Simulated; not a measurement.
Consider TaO2.

```
Ta O
1.0
     5.00715    0.00000    0.00000
     0.00000    5.00715    0.00000
     0.00000    0.00000    2.87610
Ta O
2 4
Direct
  0.00000 0.00000 0.50000
  0.50000 0.50000 0.00000
  0.71472 0.28528 0.50000
  0.28528 0.71472 0.50000
  0.21472 0.21472 0.00000
  0.78528 0.78528 0.00000
```

Space group P4₂/mnm; a cell that goes back to a database of computed crystals (as listed there, or changed since), not necessarily the ambient phase.

The calculation used DFT PBE, scalar-relativistic, plane waves, PAW.

**What will maps of the valence pseudo-density and electron localisation function show?**

Ta–O (2.02 Å): ρ is about 0.81 e/Å³ halfway; the ELF peaks at about 0.85 in the valence shell of O, 0.6 Å from its nucleus, and drops to about 0.20 between the two atoms: no localised pair shows between them.

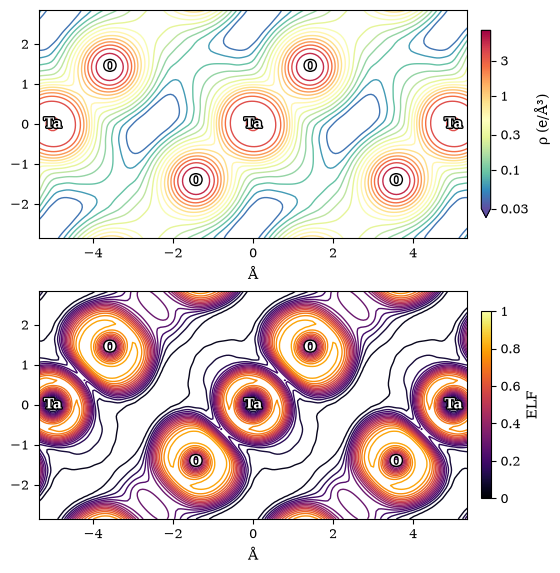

Computed valence pseudo-density and electron localisation function on the (001) plane of the conventional cell, in this order. 

Run time: the PBE single point behind this (6 atoms in its input) took 17 s on one thread of Intel Xeon at 2.7 GHz, with a peak memory of 0.48 GiB. The command was `dft run input.yaml --threads 1 --pin off --max-ram 2560MiB --backend cpu --events-out ev --progress --plain --runs-dir out`. The host was shared, and the program was a development build.
